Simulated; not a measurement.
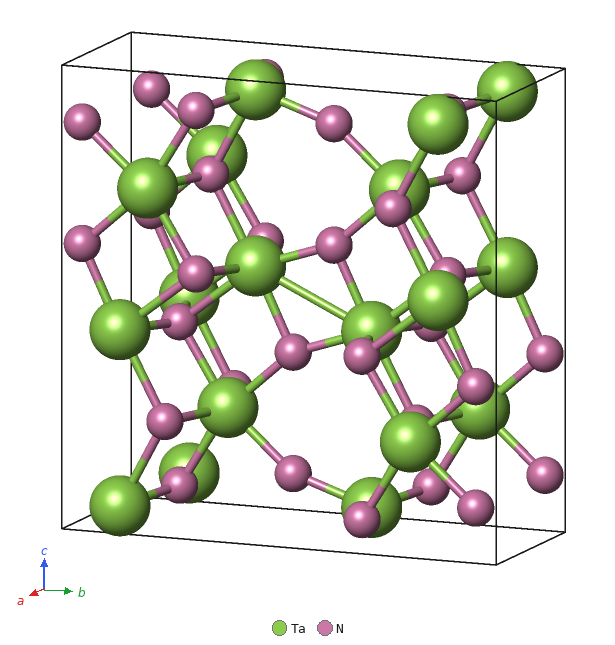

Shown here is a ball-and-stick view of the crystal, taken slightly off an axis. The box is the conventional unit cell; atoms on or close to its faces, edges and corners are drawn wherever they repeat.

Cell dimensions are a = 3.886 Å, b = 10.212 Å, c = 10.262 Å, α = 90.00°, β = 90.00°, γ = 90.00°.

The composition is Ta$_{3}$N$_{5}$.

**What are the crystal system and the lattice centring?**

Base-centred orthorhombic.

**What is the topology of the bonding, in broad terms?**

The bonds build a three-dimensional framework.

Provenance: a structure as deposited in the Crystallography Open Database. The atoms were relaxed in a fixed cell with DFT r2SCAN, scalar-relativistic, plane waves, PAW.

Time and hardware: the r2SCAN relaxation behind this (16 atoms in its input) took 3.5 min of wall time on 4 threads of Intel Xeon at 2.7 GHz, with a peak memory of 1.8 GiB. The host was shared, so the time is rough. The program was a development build.
